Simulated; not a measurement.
The coordinates of a crystal:

```
CELL_PARAMETERS angstrom
4.05474 0.00000 0.00000
-2.02737 3.51151 0.00000
0.00000 0.00000 19.90303
ATOMIC_POSITIONS crystal
In 0.33333 0.66667 0.16642
Ga 0.66667 0.33333 0.33311
P 0.66667 0.33333 0.21376
P 0.33333 0.66667 0.03671
In 0.00000 0.00000 0.49975
Ga 0.33333 0.66667 0.66645
P 0.33333 0.66667 0.54709
P 0.00000 0.00000 0.37004
In 0.66667 0.33333 0.83309
Ga 0.00000 0.00000 0.99978
P 0.00000 0.00000 0.88042
P 0.66667 0.33333 0.70338
```

**Interpret the file: composition, symmetry and coordination.**

The material is InGaP2. The lattice is rhombohedral (trigonal R) and the space group R3m (No. 160). The cell has 12 atoms, namely 3 In, 3 Ga, 6 P. Each In atom has four P in a tetrahedral arrangement at 2.52 to 2.58 Å around it. Each Ga is bonded to four P in a tetrahedral arrangement at 2.38 to 2.45 Å. P takes two kinds of site: 3a with three In and one Ga in a distorted tetrahedral arrangement (2.52 Å to In, 2.38 Å to Ga); 3a with three Ga and one In in a tetrahedral arrangement (2.45 Å to Ga, 2.58 Å to In). The bonds build a three-dimensional framework.

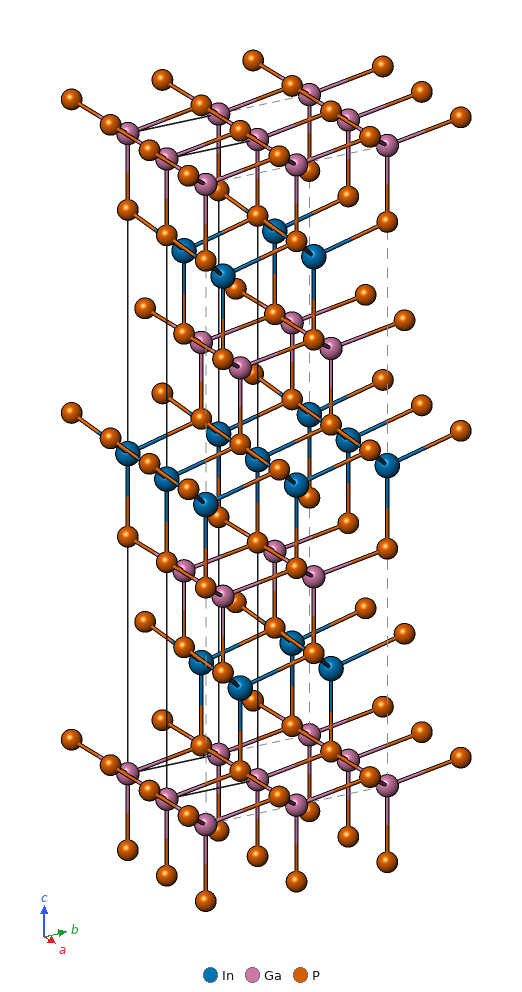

The figure gives a ball-and-stick picture of the atoms, viewed slightly off an axis. A 2×2×1 array of cells is drawn; the conventional unit cell has the solid edges. A few atoms beyond the faces are included. Colours: indium blue, gallium pink, phosphorus orange.

The cell started as a structure listed in the Materials Project. Earlier steps of the study may have refined or changed the cell and positions. It went into a calculation with the program.

Timing: a run of the PBE single point behind this (4 atoms in its input) took 2.3 s of wall time on 2 threads of Intel Xeon 6975P-C (Granite Rapids), with a peak memory of 0.43 GiB. Command: `dft run input.yaml --threads 2 --pin off --max-ram 6144MiB --backend cpu --events-out ev --progress --plain --runs-dir out`. The host was shared, so the time is rough. The program was a development build.
